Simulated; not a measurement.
**Nudged elastic band of Ti$_{18}$H (part 1 of 3)**

Ti$_{18}$H (defect cell, 19 atoms in the cell), computed with DFT PBEsol, scalar-relativistic, plane waves, PAW, no spin polarisation.

The structure derives from an entry of the Crystallography Open Database. It belongs to a series of runs on one base structure; here: climbing-image band for the jump of H by 2.15 A. Figures and captions count atoms from 1; the log counts them from 0 in places.

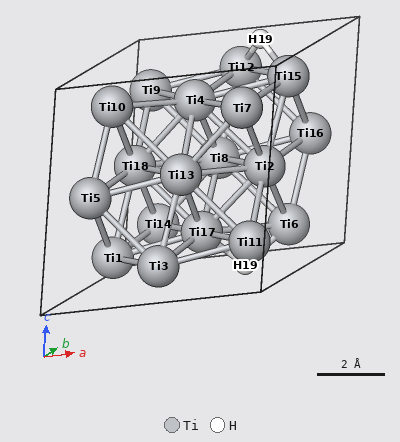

**Figure 1.** The starting structure (ball-and-stick view of the cell of the calculation, seen slightly off an axis; atoms are numbered from 1 in the order of the input).

Key numbers:

- outcome: converged
- highest image above the start: 0.884 eV
- highest image above the end: 0.884 eV
- electrons treated: 217
- hardware: 4 threads of Intel Xeon @ 2.50GHz (Skylake/Cascade Lake), 16 GiB of memory available, shared host
- wall time: 11 min (CPU time 33 min)
- peak memory: 3.7 GiB

Remarks:

The order of the saddle point was not checked.

Input:
```yaml
crystal:
  lattice:
    - [4.3506528002, -2.5118505654, -4.5909904469]
    - [-4.3506528002, -2.5118505654, -4.5909904469]
    - [0.0, 5.0237011307, -4.5909904469]
  atoms:
    - { symbol: Ti, position: [0.1402806688, 0.4720973128, 0.138213852] }
    - { symbol: Ti, position: [0.8048727526, 0.4720972281, 0.4736218671] }
    - { symbol: Ti, position: [0.4720930158, 0.1402738858, 0.138230701] }
    - { symbol: Ti, position: [0.4677054356, 0.4676919688, 0.801040996] }
    - { symbol: Ti, position: [0.1405066367, 0.1404986247, 0.473837972] }
    - { symbol: Ti, position: [0.8100109712, 0.8100055542, 0.1433428457] }
    - { symbol: Ti, position: [0.8048844348, 0.1402756951, 0.8054332251] }
    - { symbol: Ti, position: [0.4721007228, 0.8048807415, 0.4736209346] }
    - { symbol: Ti, position: [0.1402824523, 0.8048762662, 0.805439585] }
    - { symbol: Ti, position: [0.1925031405, 0.1924981085, 0.8617505454] }
    - { symbol: Ti, position: [0.8613189862, 0.1945693538, 0.1946476335] }
    - { symbol: Ti, position: [0.5212790143, 0.8684506194, 0.8546130068] }
    - { symbol: Ti, position: [0.5284202681, 0.1925118697, 0.525845915] }
    - { symbol: Ti, position: [0.1945659439, 0.8613348427, 0.1946744188] }
    - { symbol: Ti, position: [0.8684716414, 0.5212835631, 0.8545981705] }
    - { symbol: Ti, position: [0.8613356582, 0.8613246706, 0.5278937483] }
    - { symbol: Ti, position: [0.5212604688, 0.5212779333, 0.2017964043] }
    - { symbol: Ti, position: [0.1924995938, 0.5284221677, 0.525826493] }
    - { symbol: H, position: [0.6732824658, 0.6732643531, 0.0066148523] }
basis:
  ecutwfc: 420
  xc_grid: 2
kpoints:
  mp_grid: { grid: [4, 4, 4], shift: [0.5, 0.5, 0.5] }
hamiltonian:
  xc: pbesol
scf:
  occupations: { method: gaussian, width: 0.1 }
output:
  forces: true
neb:
  images: 3
  f_tol: 0.05
  max_iterations: 70
  order_check: false
  final_atoms:
    - { symbol: Ti, position: [0.1387673894, 0.4719984906, 0.1386589145] }
    - { symbol: Ti, position: [0.8120543191, 0.464882714, 0.4787203265] }
    - { symbol: Ti, position: [0.4720143472, 0.1387639795, 0.1386856998] }
    - { symbol: Ti, position: [0.4719976751, 0.4720086628, 0.805439585] }
    - { symbol: Ti, position: [0.1408301928, 0.1408352248, 0.4715827879] }
    - { symbol: Ti, position: [0.8120728646, 0.8120554, 0.131536929] }
    - { symbol: Ti, position: [0.8049130652, 0.1408214637, 0.8074874184] }
    - { symbol: Ti, position: [0.4648616919, 0.8120497702, 0.4787351628] }
    - { symbol: Ti, position: [0.1408337396, 0.8049111656, 0.8075068403] }
    - { symbol: Ti, position: [0.1928266967, 0.1928347086, 0.8594953613] }
    - { symbol: Ti, position: [0.8612403175, 0.1930594475, 0.1951026323] }
    - { symbol: Ti, position: [0.5284605807, 0.8612361053, 0.8597114663] }
    - { symbol: Ti, position: [0.5284488986, 0.1930576382, 0.5279001082] }
    - { symbol: Ti, position: [0.1930526645, 0.8612360205, 0.1951194813] }
    - { symbol: Ti, position: [0.8612326106, 0.5284525919, 0.8597123987] }
    - { symbol: Ti, position: [0.8656278978, 0.8656413646, 0.5322923373] }
    - { symbol: Ti, position: [0.5233223621, 0.5233277791, 0.1899904876] }
    - { symbol: Ti, position: [0.193050881, 0.5284570671, 0.5278937483] }
    - { symbol: H, position: [0.6600508675, 0.6600689802, 0.326718481] }
```

Launch command:
```bash
dft run input.yaml --threads 4 --pin off --max-ram 8192MiB --backend cpu --events-out ev --progress --plain --runs-dir out
```

The program's output:
```
Warning: neb: disabling space-group detection — the band's intermediate images generally break the endpoint symmetry, so no spatial operation reduces the k-mesh or symmetrises the density, except that a semilocal band can use its path's symmetry ahead of convergence; time reversal is kept, so that k and −k are solved as one point where they differ and the mesh holds both, and exact exchange and, on two spinor components, a DFT+U term hold to it where the run has them: on two components no moment then forms, and a state that bears one, which a typed moment (crystal.atoms[].spin; refused beside efield: under a hybrid functional) reaches, can lie lower, under hf by electronvolts; crystal.symmetry.detect: false (a key that needs symmetry detection or time reversal refuses this as the deck is read) with time_reversal: false beside it drops time reversal too
Engine: dft, x86_64-unknown-linux-gnu
Pseudopotentials: kind: paw
Pseudopotential: Ti, paw, valence charge 12, recommended cutoff 420 eV (normal), Ti.paw
Pseudopotential: H, paw, valence charge 1, recommended cutoff 420 eV (normal), H.paw
Functional definition: PBEsol
  exchange = pbesol_x
  correlation = pbesol_c
parallel-image band execution: 2 concurrent image workers
NEB image 0
Crystal: 19 atoms, lattice volume = 301.027 Å³
Basis set: ecut = 420 eV, 5913 PW (Γ), exchange–correlation on 96×96×96 points (8 copies of the dense FFT grid, shifted against one another)
Bands: 131, of which v1, the nominal top of the filled ones, is band 109 counted from 1 (108 counted from 0)
Symmetry: 1 space group operations
k-points: 32 of 64 (time reversal used)
Non-local potential: Ti, projectors of the file, l = 0: 3, l = 1: 2, l = 2: 3, l = 3: 1
Non-local potential: H, projectors of the file, l = 0: 2, l = 1: 1
PAW form: soft (Blöchl's): semilocal exchange-correlation on the pseudo side does not see the compensation charge
PAW frozen core: Ti, regenerated for the run's functional, and the local potential with it (the file was generated under x = pbe(κ = 0.804, μ = 0.2195149727645171), c = pbe(β = 0.06672455060314922))
PAW one-centre angular grid: Ti, 590 points (default); XC on 64 Gauss nodes
PAW one-centre angular grid: H, 110 points (default); XC on 64 Gauss nodes
Initial density: superposition of atomic densities (neutral atoms: chi_scale 0, normalization atom), corrected by the library's trained network
Initial wavefunctions: pseudopotential atomic-orbital guess
Functional: x = pbesol(κ = 0.804, μ = 0.12345679012345678), c = pbesol(β = 0.046)
SCF iter   1: F=—  HF=-44546.326423 eV  |F-HF|=—  |Δ(HF+E_count)|=         —  Δρ=8.97e-3  dr2=2.46e-1  ethr=1.77e-3  ⟨swp⟩=7.6  Hψ=16514  notcnv=0
preconditioner: auto → Kerker (q_TF=auto, 2.583 Å⁻¹)  [metal: Δε(μ)=0.059 eV  Ē_g=2.588 eV  σ=0.100 eV  W_gap=0.30  n_scr=92 (ndim 8)  ℏωp=18.3 eV  f_vac=0.000  D(μ)=21.76/eV (n_scr^D=226)]
SCF iter   2: F=—  HF=-44546.279975 eV  |F-HF|=—  |Δ(HF+E_count)|=   4.64e-2  Δρ=3.78e-3  dr2=3.84e-2  ethr=1.13e-4  ⟨swp⟩=2.3  Hψ=6158  notcnv=0  defer=189
SCF iter   3: F=—  HF=-44546.271816 eV  |F-HF|=—  |Δ(HF+E_count)|=   8.16e-3  Δρ=6.89e-4  dr2=8.95e-4  ethr=1.77e-5  ⟨swp⟩=2.0  Hψ=5050  notcnv=0  defer=189
SCF iter   4: F=—  HF=-44546.271871 eV  |F-HF|=—  |Δ(HF+E_count)|=   5.48e-5  Δρ=1.38e-4  dr2=5.41e-5  ethr=4.12e-7  ⟨swp⟩=2.2  Hψ=5242  notcnv=0  defer=189
SCF iter   5: F=—  HF=-44546.271961 eV  |F-HF|=—  |Δ(HF+E_count)|=   8.97e-5  Δρ=3.67e-5  dr2=3.94e-6  ethr=2.49e-8  ⟨swp⟩=2.2  Hψ=5318  notcnv=0  defer=189
SCF iter   6: F=—  HF=-44546.271960 eV  |F-HF|=—  |Δ(HF+E_count)|=   6.51e-7  Δρ=9.30e-6  dr2=2.25e-7  ethr=1.82e-9  ⟨swp⟩=2.8  Hψ=7723  notcnv=0  defer=189
SCF iter   7: F=-44546.271960 eV  HF=-44546.271960 eV  |F-HF|=6.75e-9  |Δ(HF+E_count)|=   4.31e-8  Δρ=2.10e-6  dr2=1.14e-8  ethr=4.61e-11  ⟨swp⟩=4.2  Hψ=12282  notcnv=0
SCF 1 converged in 7 iterations: F = -44546.271960 eV  dr2 = 1.14e-8
  greatest PAW one-centre occupation: 0.999 electrons in one spin orbital (limit 2), on the Ti atom at site 13 (counted from 0), in its partial waves of l = 0
NSCF: frozen V_eff on 32 k-points
NEB image 4
SCF iter   1: F=—  HF=-44546.326439 eV  |F-HF|=—  |Δ(HF+E_count)|=         —  Δρ=8.97e-3  dr2=2.46e-1  ethr=1.77e-3  ⟨swp⟩=7.7  Hψ=16488  notcnv=0
SCF iter   2: F=—  HF=-44546.279971 eV  |F-HF|=—  |Δ(HF+E_count)|=   4.65e-2  Δρ=3.78e-3  dr2=3.84e-2  ethr=1.13e-4  ⟨swp⟩=2.4  Hψ=6157  notcnv=0  defer=189
SCF iter   3: F=—  HF=-44546.271821 eV  |F-HF|=—  |Δ(HF+E_count)|=   8.15e-3  Δρ=6.89e-4  dr2=8.93e-4  ethr=1.77e-5  ⟨swp⟩=2.0  Hψ=5050  notcnv=0  defer=189
SCF iter   4: F=—  HF=-44546.271863 eV  |F-HF|=—  |Δ(HF+E_count)|=   4.27e-5  Δρ=1.38e-4  dr2=5.41e-5  ethr=4.12e-7  ⟨swp⟩=2.2  Hψ=5255  notcnv=0  defer=189
SCF iter   5: F=—  HF=-44546.271961 eV  |F-HF|=—  |Δ(HF+E_count)|=   9.75e-5  Δρ=3.68e-5  dr2=3.94e-6  ethr=2.50e-8  ⟨swp⟩=2.2  Hψ=5297  notcnv=0  defer=189
SCF iter   6: F=—  HF=-44546.271960 eV  |F-HF|=—  |Δ(HF+E_count)|=   6.56e-7  Δρ=9.29e-6  dr2=2.27e-7  ethr=1.81e-9  ⟨swp⟩=2.8  Hψ=7723  notcnv=0  defer=189
SCF iter   7: F=-44546.271960 eV  HF=-44546.271960 eV  |F-HF|=6.99e-9  |Δ(HF+E_count)|=   4.22e-8  Δρ=2.11e-6  dr2=1.17e-8  ethr=4.61e-11  ⟨swp⟩=4.2  Hψ=12277  notcnv=0
SCF 2 converged in 7 iterations: F = -44546.271960 eV  dr2 = 1.17e-8
  greatest PAW one-centre occupation: 0.999 electrons in one spin orbital (limit 2), on the Ti atom at site 0 (counted from 0), in its partial waves of l = 0
NSCF: frozen V_eff on 32 k-points
NEB end point (image 0): max|allowed force component| = 1.137e-2 eV/Å (the criterion of neb.relax_end_points is 1.000e-2)
NEB end point (image 4): max|allowed force component| = 1.137e-2 eV/Å (the criterion of neb.relax_end_points is 1.000e-2)
NEB image 1
SCF iter   1: F=—  HF=-44545.527915 eV  |F-HF|=—  |Δ(HF+E_count)|=         —  Δρ=9.33e-3  dr2=2.99e-1  ethr=1.77e-3  ⟨swp⟩=7.7  Hψ=16838  notcnv=0
preconditioner: auto → Kerker (q_TF=auto, 2.583 Å⁻¹)  [metal: Δε(μ)=0.013 eV  Ē_g=2.572 eV  σ=0.100 eV  W_gap=0.07  n_scr=92 (ndim 8)  ℏωp=18.3 eV  f_vac=0.000  D(μ)=20.56/eV (n_scr^D=208)]
SCF iter   2: F=—  HF=-44545.475655 eV  |F-HF|=—  |Δ(HF+E_count)|=   5.23e-2  Δρ=3.80e-3  dr2=4.39e-2  ethr=1.38e-4  ⟨swp⟩=2.3  Hψ=6096  notcnv=0  defer=194
SCF iter   3: F=—  HF=-44545.467113 eV  |F-HF|=—  |Δ(HF+E_count)|=   8.54e-3  Δρ=7.59e-4  dr2=1.29e-3  ethr=2.02e-5  ⟨swp⟩=2.0  Hψ=5016  notcnv=0  defer=194
SCF iter   4: F=—  HF=-44545.467065 eV  |F-HF|=—  |Δ(HF+E_count)|=   4.77e-5  Δρ=1.38e-4  dr2=6.61e-5  ethr=5.96e-7  ⟨swp⟩=2.1  Hψ=5255  notcnv=0  defer=194
SCF iter   5: F=—  HF=-44545.467195 eV  |F-HF|=—  |Δ(HF+E_count)|=   1.30e-4  Δρ=3.52e-5  dr2=4.39e-6  ethr=3.05e-8  ⟨swp⟩=2.2  Hψ=5312  notcnv=0  defer=194
SCF iter   6: F=—  HF=-44545.467194 eV  |F-HF|=—  |Δ(HF+E_count)|=   7.27e-7  Δρ=9.71e-6  dr2=3.47e-7  ethr=2.02e-9  ⟨swp⟩=2.2  Hψ=5261  notcnv=0  defer=194
SCF iter   7: F=-44545.467194 eV  HF=-44545.467194 eV  |F-HF|=2.00e-8  |Δ(HF+E_count)|=   4.74e-8  Δρ=2.58e-6  dr2=2.54e-8  ethr=4.61e-11  ⟨swp⟩=4.4  Hψ=12736  notcnv=0
SCF 3 converged in 7 iterations: F = -44545.467194 eV  dr2 = 2.54e-8
  greatest PAW one-centre occupation: 0.999 electrons in one spin orbital (limit 2), on the Ti atom at site 15 (counted from 0), in its partial waves of l = 0
NEB image 2
SCF iter   1: F=—  HF=-44544.699957 eV  |F-HF|=—  |Δ(HF+E_count)|=         —  Δρ=9.78e-3  dr2=3.27e-1  ethr=1.77e-3  ⟨swp⟩=8.2  Hψ=17202  notcnv=0
preconditioner: auto → Kerker (q_TF=auto, 2.583 Å⁻¹)  [metal: Δε(μ)=0.027 eV  Ē_g=2.562 eV  σ=0.100 eV  W_gap=0.15  n_scr=92 (ndim 8)  ℏωp=18.3 eV  f_vac=0.000  D(μ)=16.90/eV (n_scr^D=178)]
SCF iter   2: F=—  HF=-44544.642187 eV  |F-HF|=—  |Δ(HF+E_count)|=   5.78e-2  Δρ=3.95e-3  dr2=4.81e-2  ethr=1.51e-4  ⟨swp⟩=2.1  Hψ=6096  notcnv=0  defer=230
SCF iter   3: F=—  HF=-44544.632846 eV  |F-HF|=—  |Δ(HF+E_count)|=   9.34e-3  Δρ=8.21e-4  dr2=1.55e-3  ethr=2.22e-5  ⟨swp⟩=2.0  Hψ=4990  notcnv=0  defer=230
SCF iter   4: F=—  HF=-44544.632780 eV  |F-HF|=—  |Δ(HF+E_count)|=   6.60e-5  Δρ=1.57e-4  dr2=8.87e-5  ethr=7.12e-7  ⟨swp⟩=2.1  Hψ=5161  notcnv=0  defer=230
SCF iter   5: F=—  HF=-44544.632919 eV  |F-HF|=—  |Δ(HF+E_count)|=   1.40e-4  Δρ=4.40e-5  dr2=6.96e-6  ethr=4.09e-8  ⟨swp⟩=2.1  Hψ=5139  notcnv=0  defer=230
SCF iter   6: F=—  HF=-44544.632918 eV  |F-HF|=—  |Δ(HF+E_count)|=   1.03e-6  Δρ=1.31e-5  dr2=6.09e-7  ethr=3.21e-9  ⟨swp⟩=2.2  Hψ=5196  notcnv=0  defer=230
SCF iter   7: F=-44544.632918 eV  HF=-44544.632918 eV  |F-HF|=2.14e-8  |Δ(HF+E_count)|=   9.43e-8  Δρ=3.08e-6  dr2=3.09e-8  ethr=4.61e-11  ⟨swp⟩=4.3  Hψ=12716  notcnv=0
SCF 4 converged in 7 iterations: F = -44544.632918 eV  dr2 = 3.09e-8
NEB image 3
SCF iter   1: F=—  HF=-44545.527915 eV  |F-HF|=—  |Δ(HF+E_count)|=         —  Δρ=9.33e-3  dr2=2.99e-1  ethr=1.77e-3  ⟨swp⟩=7.7  Hψ=16846  notcnv=0
SCF iter   2: F=—  HF=-44545.475653 eV  |F-HF|=—  |Δ(HF+E_count)|=   5.23e-2  Δρ=3.80e-3  dr2=4.39e-2  ethr=1.38e-4  ⟨swp⟩=2.3  Hψ=6071  notcnv=0  defer=194
SCF iter   3: F=—  HF=-44545.467110 eV  |F-HF|=—  |Δ(HF+E_count)|=   8.54e-3  Δρ=7.59e-4  dr2=1.30e-3  ethr=2.02e-5  ⟨swp⟩=2.0  Hψ=5016  notcnv=0  defer=194
SCF iter   4: F=—  HF=-44545.467066 eV  |F-HF|=—  |Δ(HF+E_count)|=   4.36e-5  Δρ=1.37e-4  dr2=6.58e-5  ethr=5.97e-7  ⟨swp⟩=2.2  Hψ=5261  notcnv=0  defer=194
SCF iter   5: F=—  HF=-44545.467195 eV  |F-HF|=—  |Δ(HF+E_count)|=   1.29e-4  Δρ=3.51e-5  dr2=4.29e-6  ethr=3.03e-8  ⟨swp⟩=2.2  Hψ=5304  notcnv=0  defer=194
SCF iter   6: F=—  HF=-44545.467194 eV  |F-HF|=—  |Δ(HF+E_count)|=   7.30e-7  Δρ=9.68e-6  dr2=3.50e-7  ethr=1.98e-9  ⟨swp⟩=2.2  Hψ=5266  notcnv=0  defer=194
SCF iter   7: F=-44545.467194 eV  HF=-44545.467194 eV  |F-HF|=2.00e-8  |Δ(HF+E_count)|=   4.77e-8  Δρ=2.58e-6  dr2=2.54e-8  ethr=4.61e-11  ⟨swp⟩=4.4  Hψ=12749  notcnv=0
SCF 5 converged in 7 iterations: F = -44545.467194 eV  dr2 = 2.54e-8
  greatest PAW one-centre occupation: 0.999 electrons in one spin orbital (limit 2), on the Ti atom at site 3 (counted from 0), in its partial waves of l = 0
NEB iter   1: max|band force component| = 2.689e0 eV/Å  barrier→ = 1.6390 eV  barrier← = 1.6390 eV  Δτ_max = 0.1141 Å  (35 SCF iters)
NEB image 1
Initial density: handed on by an earlier stage of this run
Initial wavefunctions: those handed on with the density
iter 1 solved again at ethr=4.22e-4 eV; its pass at ethr=3.10e-3 eV (dr2=9.15e-1 eV) is discarded
```
